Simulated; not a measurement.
A series of calculations on Li32BS16

**1. Relaxation**

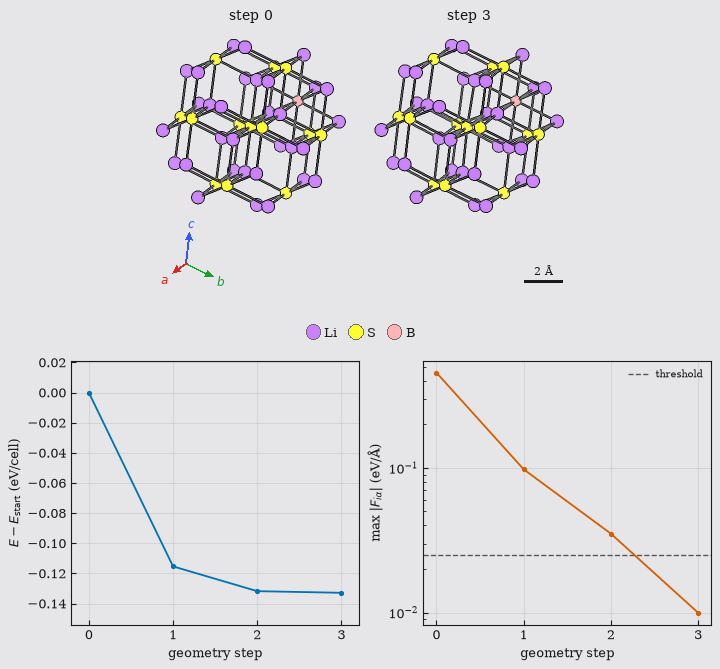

First and last geometry of a relaxation of a defect cell of composition Li$_{32}$BS$_{16}$, with the history of the run. The picture is a ball-and-stick view of the atoms within 5.0 Å of the atom that moves most (axes of the cell of the calculation), seen slightly off an axis.

Case: B interstitial, charge +0, atoms relaxed at the host's cell.

All numbers below come from DFT PBEsol, scalar-relativistic, plane waves, PAW. (plane-wave cutoff 420 eV; k-point mesh 2 × 2 × 2; occupations gaussian; smearing width 0.01 eV; mesh shifted by (0.5, 0.5, 0.5); collinear spin; atoms relaxed in a fixed cell; force threshold 0.025 eV/Å; at most 45 steps)

Question: Did the run converge, and what did it change?

Answer: It converged. Over 3 geometry steps the energy falls by 0.133 eV per cell of the calculation. The largest force component goes from 0.46 to 0.01 eV/Å. The largest moves, 0.10 Å, are those of S atoms. Largest moves by element: S 0.10 Å, Li 0.05 Å. B stays in place. The cell doesn't change. Some distances before and after: Li–S 2.449 → 2.487 Å, Li–S 2.449 → 2.412 Å, Li–S 2.449 → 2.465 Å, Li–S 2.449 → 2.434 Å. Among the angles between lasting bonds that change: S–Li–S 109.5° → 113.0°, S–Li–B 180.0° → 177.6°, S–Li–B 70.5° → 72.9°.

```csv
step,"E − E(0), meV/atom","largest force component, eV/Å"
0,0.00,0.4565
1,-2.35,0.0979
2,-2.69,0.0351
3,-2.71,0.0100
```

**2. Relaxation**

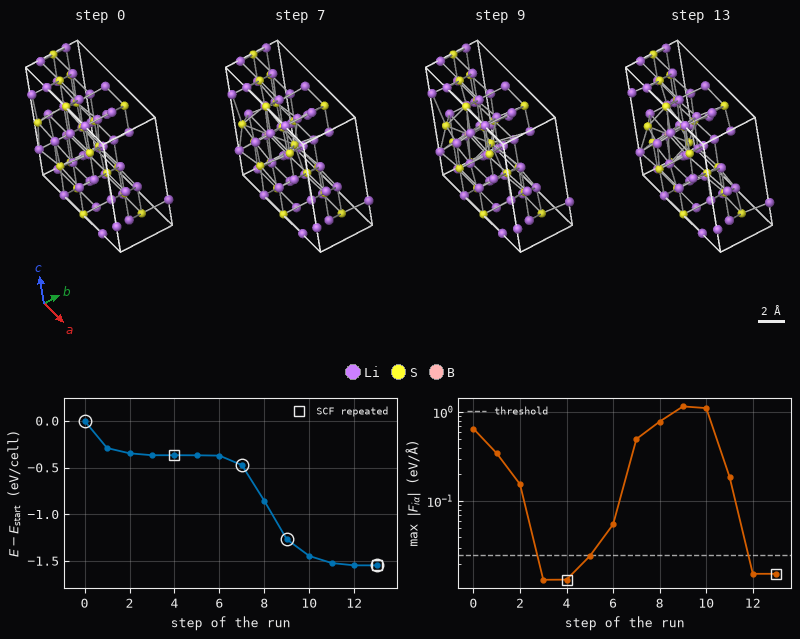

Frames of a relaxation of a defect cell of composition Li$_{32}$BS$_{16}$ (cell charge +3), marked on the history of the run. The picture is a ball-and-stick view of the cell of the calculation (origin shifted), seen slightly off an axis.

Case: B interstitial, charge +3, atoms relaxed at the host's cell.

These are results of DFT PBEsol, scalar-relativistic, plane waves, PAW, not measurements. Set-up: plane-wave cutoff 420 eV; k-point mesh 2 × 2 × 2; occupations gaussian; smearing width 0.01 eV; mesh shifted by (0.5, 0.5, 0.5); no spin polarisation; atoms relaxed in a fixed cell; force threshold 0.025 eV/Å; at most 45 steps.

> What happens along the run?

The largest moves, 0.87 Å, are those of S atoms. Largest moves by element: S 0.87 Å, Li 0.27 Å. B stays in place. The cell stays as it was. Near-neighbour distances that change, for instance: B–S 2.669 → 1.800 Å, Li–S 2.568 → 3.335 Å, Li–S 2.568 → 2.428 Å, Li–S 2.431 → 2.347 Å. New near contacts form: B–S (2.67 → 1.80 Å). Among the angles between lasting bonds that change: Li–S–Li 120.3° → 154.7°, S–Li–B 180.0° → 167.5°, S–Li–S 103.6° → 91.5°. After 11 accepted moves (13 points after the start) the energy has fallen by 1.547 eV per cell of the calculation. The largest force component goes from 0.65 to 0.015 eV/Å. 2 steps only repeated the SCF at the same geometry. The forces were under the threshold at step 3 (counted from 0), but the run went on from there. The run took 120 s on 4 threads of Arm Neoverse V2 (shared host), peak memory 2.2 GiB. From step 0 to 7: S atoms move most (0.39 Å), energy −0.473 eV per cell of the calculation. From step 7 to 9: S atoms move most (0.33 Å), energy −0.796 eV per cell of the calculation. From step 9 to 13: S atoms move most (0.15 Å), energy −0.278 eV per cell of the calculation.

```csv
step,"E − E(0), meV/atom","largest force component, eV/Å",note
0,0.00,0.6529,
1,-5.94,0.3456,
2,-7.09,0.1553,
3,-7.51,0.0131,
4,-7.51,0.0132,"same geometry, SCF repeated"
5,-7.52,0.0243,
6,-7.59,0.0551,
7,-9.66,0.4995,
8,-17.49,0.7846,
9,-25.90,1.1599,
10,-29.53,1.1105,
11,-31.07,0.1881,
12,-31.58,0.0153,
13,-31.58,0.0153,"same geometry, SCF repeated"
```

Limits of the set-up: the cell is charged, on a uniform background, and energies carry no finite-size correction.

**3. Defect**

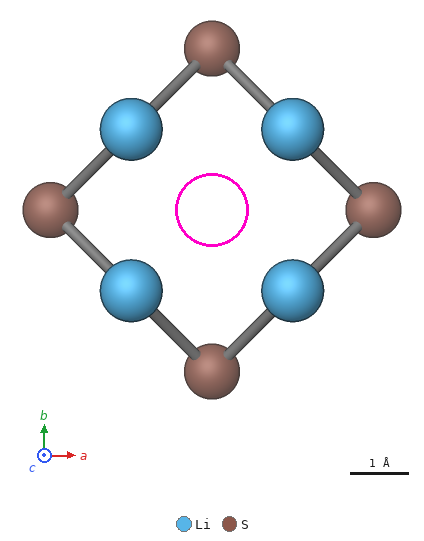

Perfect Li2S. A ball-and-stick model of the atoms within 4.6 Å of one point, in a slice 3.4 Å thick across the line of sight, seen along the c axis.

Method: DFT PBEsol, scalar-relativistic, plane waves, PAW. Set-up: plane-wave cutoff 420 eV; k-point mesh 2 × 2 × 2; occupations gaussian; smearing width 0.01 eV; mesh shifted by (0.5, 0.5, 0.5); no spin polarisation. The cell is small and the k-mesh coarse, so the numbers are rough. A uniform background neutralises the charged cell. The axes drawn are those of the host's conventional cell.

An extra boron atom is put between the host's atoms (an interstitial) at the ringed place, in charge state +1. The supercell has 48 sites, and the atoms are relaxed at the host's cell.

Predict the relaxed surroundings of the defect.

Answer. The B atom starts with 8 Li at 2.45 Å, 6 S at 2.83 Å around its place and ends with 8 Li at 2.51 Å, 6 S at 2.79 Å. Of the host's atoms, a lithium atom moves furthest from its site, by 0.06 Å.

The relaxed defect, seen from the same direction:

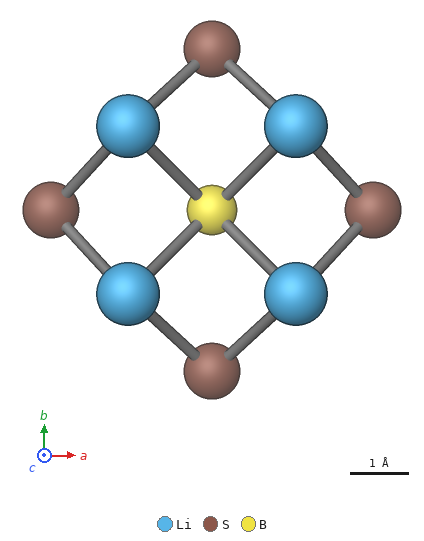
